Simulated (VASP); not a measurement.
## Run report: Ga$_{12}$O$_{17}$, single-point calculation

- system: Ga$_{12}$O$_{17}$ (defect cell, 29 atoms in the cell)
- method: Kohn-Sham DFT of a periodic cell, PBEsol, VASP PAW PBE potentials, recommended (VASP 6.6.1)

The structure derives from an entry of the Crystallography Open Database. The run did not end well.

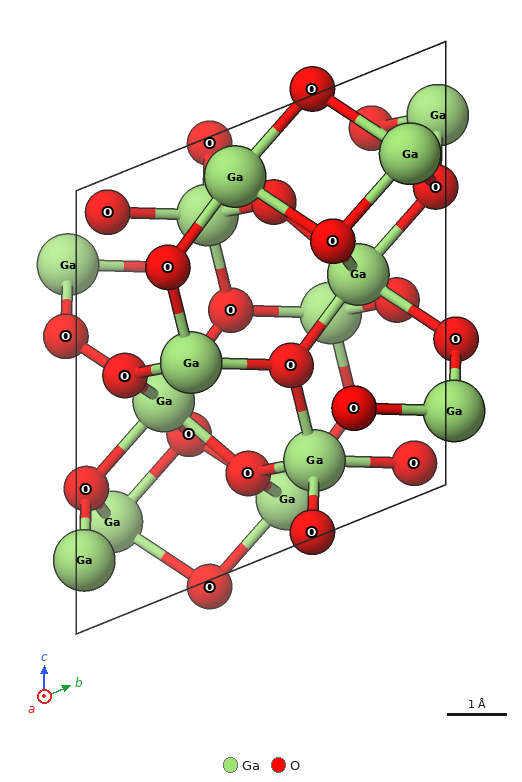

The input geometry (ball-and-stick view of the reduced cell, along the a axis). An atom can appear more than once, as a periodic image.

INCAR
```
ALGO = Normal
EDIFF = 1E-5
ENCUT = 450
GGA = PS
ISIF = 2
ISMEAR = 0
ISPIN = 2
LASPH = T
LCHARG = F
LORBIT = 11
LREAL = Auto
LWAVE = F
MAGMOM = 0 0.33 0 0 0 0 0 0.33 0.33 0 0 0 0 0 0 0 0 0 0 0 0 0 0 0 0 0 0 0 0
NBANDS = 153
NELECT = 257.0
NELM = 120
PREC = Accurate
SIGMA = 0.03
```

KPOINTS
```
k-points
0
Gamma
  3 5 3
```

POSCAR
```
Ga12O17
1.0
   18.3210000000     -4.5556500000      0.0000000000
   12.2140000000      0.0000000000      0.0000000000
    4.7210100000     -1.5185500000      5.6300100000
Ga O
12 17
Direct
    0.7351333333      0.0905000000      0.7946000000
    0.0684663333      0.0905000000      0.7946000000
    0.4018003333      0.0905000000      0.7946000000
    0.9315333333      0.9095000000      0.2054000000
    0.2648663333      0.9095000000      0.2054000000
    0.5982003333      0.9095000000      0.2054000000
    0.8953266667      0.6586600000      0.3140200000
    0.2286596667      0.6586600000      0.3140200000
    0.5619936667      0.6586600000      0.3140200000
    0.7713400000      0.3413400000      0.6859800000
    0.1046730000      0.3413400000      0.6859800000
    0.4380070000      0.3413400000      0.6859800000
    0.2967330000      0.1645000000      0.1098000000
    0.6300670000      0.1645000000      0.1098000000
    0.7032666667      0.8355000000      0.8902000000
    0.0365996667      0.8355000000      0.8902000000
    0.3699336667      0.8355000000      0.8902000000
    0.8122666667      0.1733000000      0.5632000000
    0.1455996667      0.1733000000      0.5632000000
    0.4789336667      0.1733000000      0.5632000000
    0.8544000000      0.8267000000      0.4368000000
    0.1877330000      0.8267000000      0.4368000000
    0.5210670000      0.8267000000      0.4368000000
    0.9144666667      0.4959000000      0.2566000000
    0.2477996667      0.4959000000      0.2566000000
    0.5811336667      0.4959000000      0.2566000000
    0.7522000000      0.5041000000      0.7434000000
    0.0855330000      0.5041000000      0.7434000000
    0.4188670000      0.5041000000      0.7434000000
```

Run as:
```bash
cat potpaw_PBE.64/Ga_d/POTCAR potpaw_PBE.64/O/POTCAR > POTCAR
mpirun -np 1 vasp_std > vasp.out
```

OSZICAR
```
N       E                     dE             d eps       ncg     rms          rms(c)
DAV:   1     0.459312365458E+04    0.45931E+04   -0.88541E+04 15476   0.282E+03
DAV:   2     0.106482657513E+04   -0.35283E+04   -0.32704E+04 14084   0.864E+02
DAV:   3    -0.649802210916E+02   -0.11298E+04   -0.10681E+04 17860   0.315E+02
DAV:   4    -0.199834117975E+03   -0.13485E+03   -0.13209E+03 16928   0.119E+02
DAV:   5    -0.209825518766E+03   -0.99914E+01   -0.99358E+01 20376   0.344E+01    0.273E+01
DAV:   6    -0.186492246739E+03    0.23333E+02   -0.83386E+01 24568   0.676E+01    0.833E+00
DAV:   7    -0.187140778097E+03   -0.64853E+00   -0.12462E+01 16568   0.115E+01    0.597E+00
DAV:   8    -0.186891196235E+03    0.24958E+00   -0.17229E+00 19928   0.127E+01    0.219E+00
DAV:   9    -0.186861243342E+03    0.29953E-01   -0.37869E-01 16496   0.525E+00
```

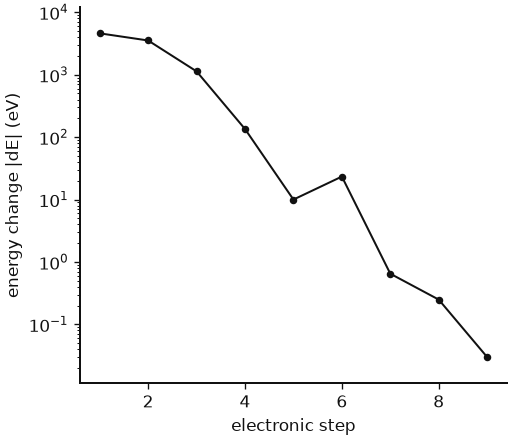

Convergence of the self-consistent field: energy change |dE| against the electronic step. It takes 9 electronic steps. The density is held fixed in the first few steps, and dE rises again when its update begins.

Parts of OUTCAR
```
EDIFF = 1E-5
   ENCUT = 450
   GGA = PS
   ISIF = 2
   ISMEAR = 0
   ISPIN = 2
   LASPH = T
   LORBIT = 11
   LREAL = Auto
   NELECT = 257.0
   NELM = 120
   PREC = Accurate

 ion  position               nearest neighbor table
   1  0.735  0.090  0.795-  29 1.83  28 1.83  14 1.83  18 1.86
   2  0.068  0.090  0.795-  27 1.83  29 1.83  19 1.86
   3  0.402  0.090  0.795-  27 1.83  28 1.83  13 1.83  20 1.86
   4  0.932  0.910  0.205-  25 1.83  26 1.83  16 1.83  21 1.86
   5  0.265  0.910  0.205-  24 1.83  26 1.83  17 1.83  22 1.86
   6  0.598  0.910  0.205-  24 1.83  25 1.83  15 1.83  23 1.86
   7  0.895  0.659  0.314-  24 1.94  13 1.94  14 1.94  21 2.01  20 2.07  19 2.07
   8  0.229  0.659  0.314-  25 1.94  14 1.94  22 2.01  18 2.07  20 2.07
   9  0.562  0.659  0.314-  26 1.94  13 1.94  23 2.01  18 2.07  19 2.07
  10  0.771  0.341  0.686-  27 1.94  17 1.94  16 1.94  18 2.01  22 2.07  23 2.07
  11  0.105  0.341  0.686-  28 1.94  15 1.94  17 1.94  19 2.01  21 2.07  23 2.07
  12  0.438  0.341  0.686-  29 1.94  15 1.94  16 1.94  20 2.01  21 2.07  22 2.07
  13  0.297  0.164  0.110-   3 1.83   7 1.94   9 1.94
  14  0.630  0.164  0.110-   1 1.83   7 1.94   8 1.94
  15  0.703  0.836  0.890-   6 1.83  11 1.94  12 1.94
  16  0.037  0.836  0.890-   4 1.83  10 1.94  12 1.94
  17  0.370  0.836  0.890-   5 1.83  10 1.94  11 1.94
  18  0.812  0.173  0.563-   1 1.86  10 2.01   8 2.07   9 2.07
  19  0.146  0.173  0.563-   2 1.86  11 2.01   7 2.07   9 2.07
  20  0.479  0.173  0.563-   3 1.86  12 2.01   7 2.07   8 2.07
  21  0.854  0.827  0.437-   4 1.86   7 2.01  12 2.07  11 2.07
  22  0.188  0.827  0.437-   5 1.86   8 2.01  10 2.07  12 2.07
  23  0.521  0.827  0.437-   6 1.86   9 2.01  10 2.07  11 2.07
  24  0.914  0.496  0.257-   6 1.83   5 1.83   7 1.94
  25  0.248  0.496  0.257-   4 1.83   6 1.83   8 1.94
  26  0.581  0.496  0.257-   4 1.83   5 1.83   9 1.94
  27  0.752  0.504  0.743-   2 1.83   3 1.83  10 1.94
  28  0.086  0.504  0.743-   1 1.83   3 1.83  11 1.94
  29  0.419  0.504  0.743-   1 1.83   2 1.83  12 1.94

  Warning from LATTYP: Got some problem with cell dimensions!
  Tried to take original basis but could not verify dimensions!
  LATTYP: Found a triclinic cell.
 ALAT       =     7.6190154169
 B/A-ratio  =     1.2461748117
 C/A-ratio  =     0.9847373404
 COS(alpha) =     0.0192526495
 COS(beta)  =     0.3833435868
 COS(gamma) =     0.7281987049

  Lattice vectors:

 A1 = (  -6.1070000000,  -4.5556500000,   0.0000000000)
 A2 = (  -7.4929900000,  -1.5185500000,   5.6300100000)
 A3 = (  -4.7210100000,   1.5185500000,  -5.6300100000)

Analysis of symmetry for initial positions (statically):
=====================================================================
 Subroutine PRICEL returns:
 Original cell was already a primitive cell.

 Routine SETGRP: Setting up the symmetry group for a
 triclinic supercell.

 Subroutine GETGRP returns: Found  1 space group operations
 (whereof  1 operations were pure point group operations)
 out of a pool of  2 trial point group operations.

The static configuration has the point symmetry C_1 .

Analysis of symmetry for dynamics (positions and initial velocities):
=====================================================================
 Subroutine PRICEL returns:
 Original cell was already a primitive cell.

 Routine SETGRP: Setting up the symmetry group for a
 triclinic supercell.

 Subroutine GETGRP returns: Found  1 space group operations
 (whereof  1 operations were pure point group operations)
 out of a pool of  2 trial point group operations.

The dynamic configuration has the point symmetry C_1 .

Analysis of structural, dynamic, and magnetic symmetry:
=====================================================================
 Subroutine PRICEL returns:
 Original cell was already a primitive cell.

 Routine SETGRP: Setting up the symmetry group for a
 triclinic supercell.

 Subroutine GETGRP returns: Found  1 space group operations
 (whereof  1 operations were pure point group operations)
 out of a pool of  2 trial point group operations.

The overall configuration has the point symmetry C_1 .

 Subroutine INISYM returns: Found  1 space group operations
 (whereof  1 operations are pure point group operations),
 and found     1 'primitive' translations

----------------------------------------------------------------------------------------

                                     Primitive cell

  volume of cell :     313.2690

  direct lattice vectors                    reciprocal lattice vectors
    18.321000000 -4.555650000  0.000000000     0.000000000 -0.219507644 -0.059206526
    12.214000000  0.000000000  0.000000000     0.081873260  0.329261467  0.020155474
     4.721010000 -1.518550000  5.630010000     0.000000000  0.000000000  0.177619578

  length of vectors
    18.878903250 12.214000000  7.502728978     0.227352191  0.339886139  0.177619578

  position of ions in fractional coordinates (direct lattice)
     0.735133333  0.090500000  0.794600000
     0.068466333  0.090500000  0.794600000
     0.401800333  0.090500000  0.794600000
     0.931533333  0.909500000  0.205400000
     0.264866333  0.909500000  0.205400000
     0.598200333  0.909500000  0.205400000
     0.895326667  0.658660000  0.314020000
     0.228659667  0.658660000  0.314020000
     0.561993667  0.658660000  0.314020000
     0.771340000  0.341340000  0.685980000
     0.104673000  0.341340000  0.685980000
     0.438007000  0.341340000  0.685980000
     0.296733000  0.164500000  0.109800000
     0.630067000  0.164500000  0.109800000
     0.703266667  0.835500000  0.890200000
     0.036599667  0.835500000  0.890200000
     0.369933667  0.835500000  0.890200000
     0.812266667  0.173300000  0.563200000
     0.145599667  0.173300000  0.563200000
     0.478933667  0.173300000  0.563200000
     0.854400000  0.826700000  0.436800000
     0.187733000  0.826700000  0.436800000
     0.521067000  0.826700000  0.436800000
     0.914466667  0.495900000  0.256600000
     0.247799667  0.495900000  0.256600000
     0.581133667  0.495900000  0.256600000
     0.752200000  0.504100000  0.743400000
     0.085533000  0.504100000  0.743400000
     0.418867000  0.504100000  0.743400000

  ion indices of the primitive-cell ions
   primitive index   ion index
                 1           1
                 2           2
                 3           3
                 4           4
                 5           5
                 6           6
                 7           7
                 8           8
                 9           9
                10          10
                11          11
                12          12
                13          13
                14          14
                15          15
                16          16
                17          17
                18          18
                19          19
                20          20
                21          21
                22          22
                23          23
                24          24
                25          25
                26          26
                27          27
                28          28
                29          29

----------------------------------------------------------------------------------------

 KPOINTS: k-points

Automatic generation of k-mesh.
 Grid dimensions read from file:
 generate k-points for:    3    5    3

 Generating k-lattice:

  Cartesian coordinates                     Fractional coordinates (reciprocal lattice)
     0.000000000 -0.073169215 -0.019735509     0.333333333  0.000000000  0.000000000
     0.016374652  0.065852293  0.004031095     0.000000000  0.200000000 -0.000000000
     0.000000000  0.000000000  0.059206526     0.000000000  0.000000000  0.333333333

  Length of vectors
     0.075784064  0.067977228  0.059206526

  Shift w.r.t. Gamma in fractional coordinates (k-lattice)
     0.000000000  0.000000000  0.000000000

 Subroutine IBZKPT returns following result:
 ===========================================

 Found     23 irreducible k-points:

 Following reciprocal coordinates:
            Coordinates               Weight
  0.000000  0.000000  0.000000      1.000000
  0.333333  0.000000  0.000000      2.000000
  0.000000  0.200000  0.000000      2.000000
  0.333333  0.200000  0.000000      2.000000
 -0.333333  0.200000  0.000000      2.000000
  0.000000  0.400000 -0.000000      2.000000
  0.333333  0.400000  0.000000      2.000000
 -0.333333  0.400000  0.000000      2.000000
 -0.000000  0.000000  0.333333      2.000000
  0.333333  0.000000  0.333333      2.000000
 -0.333333  0.000000  0.333333      2.000000
 -0.000000  0.200000  0.333333      2.000000
  0.333333  0.200000  0.333333      2.000000
 -0.333333  0.200000  0.333333      2.000000
 -0.000000  0.400000  0.333333      2.000000
  0.333333  0.400000  0.333333      2.000000
 -0.333333  0.400000  0.333333      2.000000
 -0.000000 -0.400000  0.333333      2.000000
  0.333333 -0.400000  0.333333      2.000000
 -0.333333 -0.400000  0.333333      2.000000
 -0.000000 -0.200000  0.333333      2.000000
  0.333333 -0.200000  0.333333      2.000000
 -0.333333 -0.200000  0.333333      2.000000
   k-points           NKPTS =     23   k-points in BZ     NKDIM =     23   number of bands    NBANDS=    153
   number of dos      NEDOS =    301   number of ions     NIONS =     29
   total plane-waves  NPLWV = 680400
   dimension x,y,z NGX =   140 NGY =   90 NGZ =   54
   dimension x,y,z NGXF=   280 NGYF=  180 NGZF=  108
   ions per type =              12  17
   NGX,Y,Z   is equivalent  to a cutoff of  12.33, 12.25, 11.97 a.u.
   NGXF,Y,Z  is equivalent  to a cutoff of  24.66, 24.50, 23.93 a.u.
 SYSTEM =  unknown system
   PREC   = accura    normal or accurate (medium, high low for compatibility)
   ISTART =      0    job   : 0-new  1-cont  2-samecut
   ICHARG =      2    charge: 1-file 2-atom 10-const
   ISPIN  =      2    spin polarized calculation?
   LNONCOLLINEAR =      F non collinear calculations
   LSORBIT =      F    spin-orbit coupling
   LASPH  =      T    aspherical Exc in radial PAW
   ENCUT  =  450.0 eV  33.07 Ry    5.75 a.u.  32.65 21.13 12.98*2*pi/ulx,y,z
   NELM   =    120;   NELMIN=  2; NELMDL= -5     # of ELM steps
   EDIFF  = 0.1E-04   stopping-criterion for ELM
   LREAL  =      T    real-space projection
   EDIFFG = 0.1E-03   stopping-criterion for IOM
   NSW    =      0    number of steps for IOM
   IBRION =     -1    ionic relax: 0-MD 1-quasi-New 2-CG
   NFREE  =      0    steps in history (QN), initial steepest desc. (CG)
   ISIF   =      2    stress and relaxation
   ISYM   =      2    0-nonsym 1-usesym 2-fastsym
   POTIM  = 0.5000    time-step for ionic-motion
   TEBEG  =    0.0;   TEEND  =   0.0 temperature during run
   PSTRESS=    0.0 pullay stress
   NELECT =     257.0000    total number of electrons
   NUPDOWN=      -1.0000    fix difference up-down
   EMIN   =  10.00;   EMAX   =-10.00  energy-range for DOS
   EFERMI =   0.00;   METHOD = LEGACY
   ISMEAR =     0;   SIGMA  =   0.03  broadening in eV -4-tet -1-fermi 0-gaus
   EFERMI_NEDOS =   21; number of points for ismear=-14 and -15
   IALGO  =     38    algorithm
   IMIX   =      4    mixing-type and parameters
     AMIX     =   0.40;   BMIX     =  1.00
     AMIX_MAG =   1.60;   BMIX_MAG =  1.00
  volume/ion in A,a.u.               =      10.80        72.90
  Fermi-wavevector in a.u.,A,eV,Ry     =   1.532546  2.896091 31.955948  2.348696
  Thomas-Fermi vector in A             =   2.639737
   LORBIT       =     11    0 simple, 1 ext, 2 COOP (PROOUT), +10 PAW based schemes
   GGA     = PS    functional components
   LHFCALC =     F    Hartree Fock is set to
   AEXX    =    0.0000 exact exchange contribution
   IVDW    =     0    specifies the selected vdW correction
   LEPSILON=     F    determine dielectric tensor
   LRPA    =     F    only Hartree local field effects (RPA)
 spin polarized calculation
 Gauss-broadening in eV      SIGMA  =   0.03
  energy-cutoff  :      450.00
  volume of cell :      313.27
 maximum number of plane-waves:      6814
 NGX is ok and might be reduce to   140
   NGX = 65   NGY = 43   NGZ = 25

 number of electron     256.9999987 magnetization       1.0594719

 Free energy of the ion-electron system (eV)
  ---------------------------------------------------
  ext. energy  EPLUGINS =         0.00000000
  ---------------------------------------------------
  free energy    TOTEN  =      -186.89119624 eV

  energy without entropy =     -186.89017338  energy(sigma->0) =     -186.89068481
```

Outcome

```csv
quantity,value
outcome,stopped at the time limit
hardware,"1 thread of Intel Xeon (Granite Rapids), 192 GiB of memory available, shared host"
wall time,2.6 h
```

What went wrong

The run was cut off by its time limit, so the output is incomplete.
